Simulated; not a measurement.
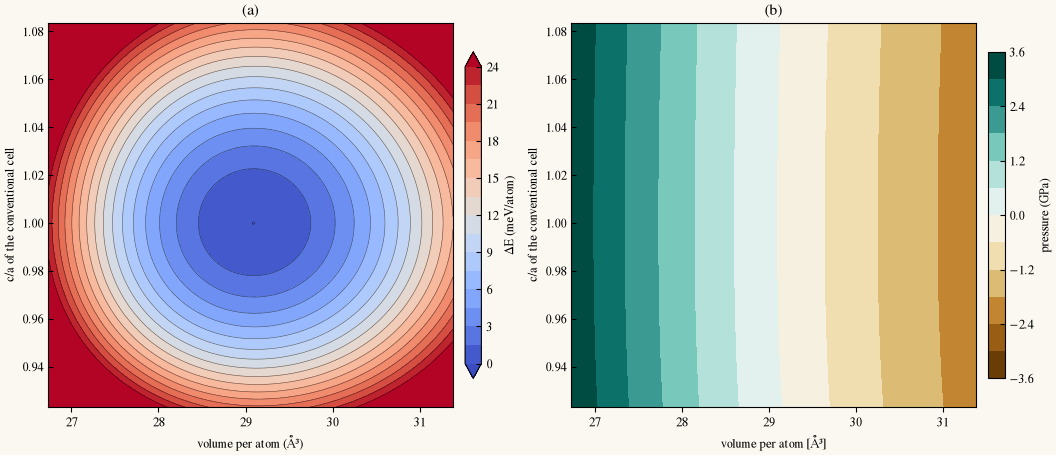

SrCl₂ (Fm-3m, No. 225; 3 atoms in the cell). The energy is mapped over volume and the cell's shape. Coordinates scanned: (1) volume per atom; (2) c/a of the conventional cell. Nothing is relaxed (symmetry fixes all fractional coordinates). Grid: 11 × 11 points. Points are written as (first, second). Energies are in meV/atom, from the lowest grid point. Level of theory: DFT PBE, scalar-relativistic, plane waves, PAW. Settings: cutoff 420 eV, k-mesh 6×6×6, gaussian smearing 0.05 eV, no spin polarisation.

Panel (a) is the energy; panel (b) is the computed pressure, in GPa.

In the figure: filled contours, one colour for all values above the top of the scale. Between grid points the surface is interpolated.

How does the pressure vary over the map, and what is it at the lowest grid point?

It runs from −2.15 GPa at (31.38 Å³, 1.000) to 3.52 GPa at (26.73 Å³, 0.923). At the lowest grid point, (29.06 Å³, 1.000), it is 0.04 GPa. The pressure is minus the slope of the energy with volume, so it vanishes at the true minimum, which need not be a grid point.

Run time: the run behind this (3 atoms in its input) took 4.7 min of wall time on one thread of Arm Neoverse V2. Launch command: `dft run input.yaml --threads 1 --pin off --max-ram 2048MiB --backend cpu --events-out ev --progress --plain --runs-dir out`. The host was shared with other jobs. The program was a development build.
